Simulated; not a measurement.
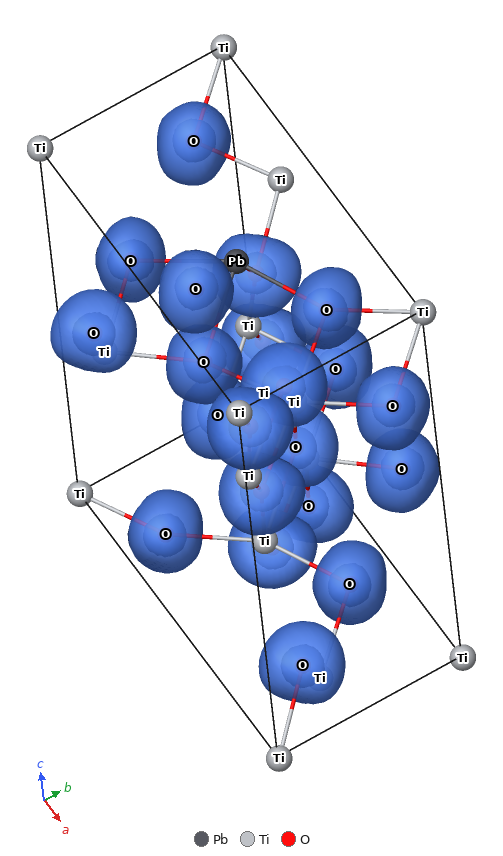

Figure 1: Ti$_{9}$PbO$_{20}$ (cell with a defect). Isosurface of the ELF at 0.75 (blue), seen slightly off an axis. Core shells and regions of very low density are left out. Sticks mark near contacts.

Computed without spin polarisation.

Computed with an electronic-structure code, DFT PBEsol, scalar-relativistic, plane waves, PAW.

In a PAW calculation such maps are meaningful between the atoms, not at the nuclei.

Describe the localisation domains.

Answer. At this value the surface marks out 20 regions wrapped around O (the valence shell of each), counted in one cell of 30 atoms. Regions shared between cells count once.

Values along some short contacts:
Ti–O (1.87 Å): the ELF peaks at about 0.80 in the valence shell of O, 0.6 Å from its nucleus, and is about 0.25 at the midpoint; no shared electron pair shows on this line. Pb–O (2.07 Å): the ELF peaks at about 0.80 in the valence shell of O, 0.6 Å from its nucleus, and drops to about 0.25 between the two atoms.

The PBEsol relaxation behind this (30 atoms in its input) needed 40 s of wall time on 8 threads of Arm Neoverse V1, with a peak memory of 1.1 GiB. Command: `dft run input.yaml --threads 8 --pin off --max-ram 16384MiB --backend cpu --events-out ev --progress --plain --runs-dir out`. The host was shared, and the program was a development build.
